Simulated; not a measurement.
**WO2: single-point calculation**

The run: single-point calculation of WO2 (P4₂/mnm, 6 atoms in the cell). Method and program: DFT PBE, scalar-relativistic, plane waves, PAW.

The structure derives from a Materials Project entry. The run did not end well. Figures and captions count atoms from 1; the log counts them from 0 in places.

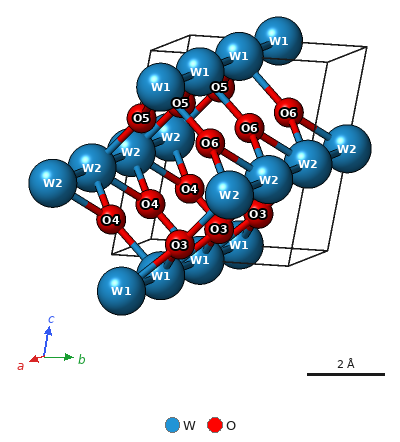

Figure 1. The structure as given in the input (ball-and-stick view of the cell of the calculation, repeated 3 × 1 × 1, seen slightly off an axis; atoms are numbered from 1 in the order of the input).

## The input
```yaml
crystal:
  lattice:
    - [2.6999279854, 0.0, -0.0087261848]
    - [0.0, 4.9966816968, 0.0]
    - [-2.6837781804, 0.0, 5.0055061581]
  atoms:
    - { symbol: W, position: [0.0, 0.5, 0.0] }
    - { symbol: W, position: [0.0, 0.0, 0.5] }
    - { symbol: O, position: [0.7195144484, 0.7195461371, 0.2195143045] }
    - { symbol: O, position: [0.2804855516, 0.2195461371, 0.2804856955] }
    - { symbol: O, position: [0.2804855516, 0.2804538629, 0.7804856955] }
    - { symbol: O, position: [0.7195144484, 0.7804538629, 0.7195143045] }
basis:
  ecutwfc: 420
kpoints:
  mp_grid: { grid: [20, 20, 20] }
hamiltonian:
  xc: pbe
scf:
  occupations: { method: gaussian, width: 0.15 }
output:
  forces: true
  stress: true
  eigenvalues: true
  write_density: true
  write_potential: true
  elf: true
  volumetric_format: npy
```

Launched with:
```bash
dft run input.yaml --threads 1 --pin off --max-ram 2560MiB --backend cpu --events-out ev --progress --plain --runs-dir out
```

## Log
```
Warning: the atoms were moved onto the symmetric positions of the space group found under crystal.symmetry.tolerance 1.0e-5 (fractional; no operation is sought that the atoms, as they stand in a round, miss by more than twice it, and no atom is moved by as much as it), and the run uses the moved positions. Before a round's move an operation carried an atom to 7.77e-7 Å from where it should land, the largest such distance. Atom 2 (counting from 0) moved farthest, by 3.89e-7 Å; the longest move in fractions of the cell, of whichever atom, is 0.01 of the tolerance, in 1 round. To run the atoms as typed, lower crystal.symmetry.tolerance until the operations that they miss are no longer found, or set crystal.symmetry.detect: false (a key that needs symmetry detection or time reversal refuses this as the deck is read). The positions used, in the order of the run's atom list: position: [0.0, 0.5, 0.0]; position: [0.0, 0.0, 0.5]; position: [0.7195143045, 0.7195461371, 0.2195143045]; position: [0.2804856955, 0.2195461371, 0.2804856955]; position: [0.2804856955, 0.2804538629, 0.7804856955]; position: [0.7195143045, 0.7804538629, 0.7195143045]; The lattice was moved too: crystal.lattice misses the space group found at crystal.symmetry.tolerance 1.0e-5 in a digit that the deck types, which is why this is a warning: making the lattice exact moves one of its numbers by a whole unit of that number's last typed decimal, or more. The operation that it misses by the most changes a squared length by the fraction 7.19e-8. The run uses the lattice that is a stretch of the typed one, with no rotation, onto the one that keeps every operation to a double's rounding (on a very oblique basis the stretch itself rounds by more); the deck's lattice vector that moved farthest moved by 1.02e-7 Å. To run the lattice as typed, set crystal.symmetry.tolerance under 7.19e-8, the least fraction by which an operation that the lattice misses changes a squared length (the same key also sets how far an atom may lie from its image, so lowering it can lose operations that the atoms keep only within it), or set crystal.symmetry.detect: false, as for the atoms. crystal.lattice made exact, in Å and degrees: [[2.6999279852431393, 1.0776574929357511e-23, -0.008726233333378837], [1.9943491098968273e-23, 4.9966816968, -1.289176266562552e-25], [-2.6837782700642814, -1.084103561393945e-23, 5.005506206923684]]. Pasted over the deck's crystal.lattice, beside positions in fractional coordinates, it runs the same cell (given as lengths and angles, that cell in the form's own orientation, a rigid turn of the misfit's size from the one run here, for which a checkpoint.post_process_only pass over this run's state can be refused: where this run relaxes nothing, give such a pass this deck's own crystal.lattice, as typed; behind a relaxation, as crystal.lattice, the state's own cell, identity.cell in its checkpoint.json), and a matrix so pasted ends this notice, except on a very skew basis of the lattice, where the rounding of the pasted numbers themselves can read as a misfit: the cell is then moved again, and that move is told again. The lattice as run is in this notice's lattice.as_run_ang field (Run.prep()["deck_notices"] in Python, the deck_notice line of an events file, deck_notices of dft run --dry-run=json, or deck_notices in record.json in the deck's checkpoint.write directory).
Engine: dft, aarch64-unknown-linux-gnu
Pseudopotentials: kind: paw
Pseudopotential: W, paw, valence charge 14, recommended cutoff 420 eV (normal), W.paw
Pseudopotential: O, paw, valence charge 6, recommended cutoff 420 eV (normal), O.paw
Functional definition: PBE
  parameter kappa = 0.804
  parameter beta = 0.06672455060314922
  exchange = pbe_x(kappa = kappa, mu = beta*pi^2/3)
  correlation = pbe_c(beta = beta)
Crystal: 6 atoms, lattice volume = 67.411 Å³
Basis set: ecut = 420 eV, 1333 PW (Γ), exchange–correlation on 40×72×80 points (8 copies of the dense FFT grid, shifted against one another)
Bands: 32, of which v1, the nominal top of the filled ones, is band 26 counted from 1 (25 counted from 0)
Symmetry: 8 space group operations
Space group: Pnnm (ITA 58), of the structure as read, at distance tolerance 4.1e-5 Å
k-points: 1331 of 8000
Non-local potential: W, projectors of the file, l = 0: 3, l = 1: 2, l = 2: 2, l = 3: 1
Non-local potential: O, projectors of the file, l = 0: 2, l = 1: 2, l = 2: 1
PAW form: soft (Blöchl's): semilocal exchange-correlation on the pseudo side does not see the compensation charge
PAW one-centre angular grid: W, 590 points (default); XC on 64 Gauss nodes
PAW one-centre angular grid: O, 110 points (default); XC on 64 Gauss nodes
Initial density: superposition of atomic densities (neutral atoms: chi_scale 0, normalization atom), corrected by the library's trained network
Initial wavefunctions: pseudopotential atomic-orbital guess
Functional: x = pbe(κ = 0.804, μ = 0.2195149727645171), c = pbe(β = 0.06672455060314922)
SCF iter   1: F=—  HF=-23040.619086 eV  |F-HF|=—  |Δ(HF+E_count)|=         —  Δρ=3.82e-3  dr2=5.08e-3  ethr=1.77e-3  ⟨swp⟩=5.2  Hψ=179018  notcnv=0
preconditioner: auto → LDOS  [metal: Δε(μ)=0.002 eV  Ē_g=11.140 eV  σ=0.150 eV  W_gap=0.01  n_scr=14 (ndim 8)  ℏωp=27.1 eV  f_vac=0.052  D(μ)=1.76/eV (n_scr^D=8)  β→1.0]
SCF iter   2: F=—  HF=-23040.621267 eV  |F-HF|=—  |Δ(HF+E_count)|=   2.18e-3  Δρ=1.50e-3  dr2=1.03e-3  ethr=9.77e-6  ⟨swp⟩=2.0  Hψ=87914  notcnv=0
SCF iter   3: F=—  HF=-23040.620870 eV  |F-HF|=—  |Δ(HF+E_count)|=   3.98e-4  Δρ=3.31e-4  dr2=4.16e-5  ethr=1.98e-6  ⟨swp⟩=2.0  Hψ=73393  notcnv=0
SCF iter   4: F=—  HF=-23040.620818 eV  |F-HF|=—  |Δ(HF+E_count)|=   5.17e-5  Δρ=1.38e-4  dr2=9.03e-6  ethr=8.01e-8  ⟨swp⟩=2.0  Hψ=64846  notcnv=0
SCF iter   5: F=—  HF=-23040.620817 eV  |F-HF|=—  |Δ(HF+E_count)|=   4.93e-7  Δρ=2.95e-5  dr2=4.49e-7  ethr=1.74e-8  ⟨swp⟩=2.0  Hψ=57559  notcnv=0
```

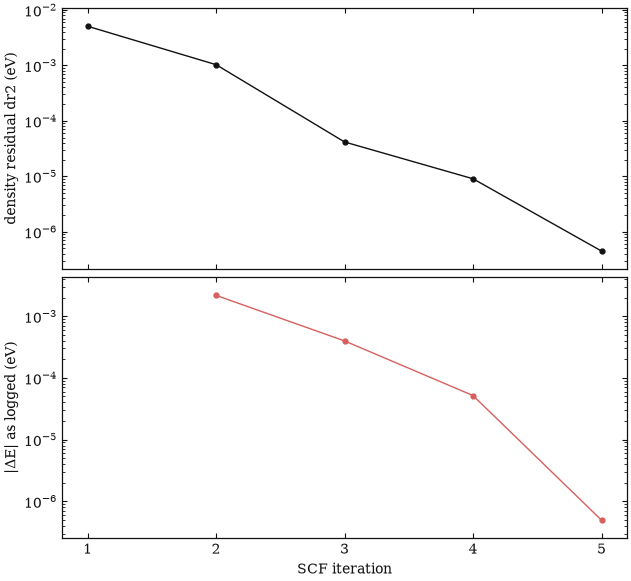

Figure 2. Convergence of the self-consistent field: density residual dr2 and size of the energy change against the SCF iteration. The run ended after 5 iterations.

## Outcome

```json
{"quantity": "outcome", "value": "stopped at the time limit"}
{"quantity": "space group (tolerance 0.01 Å)", "value": "P4₂/mnm (136)"}
{"quantity": "hardware", "value": "1 thread of Arm Neoverse V1, 24 GiB of memory available, shared host"}
{"quantity": "wall time", "value": "2.9 min"}
{"quantity": "peak memory", "value": "1.8 GiB"}
```

## Diagnosis

The run was cut off by its time limit, so the output is incomplete. The program warns: the structure was made exactly symmetric.
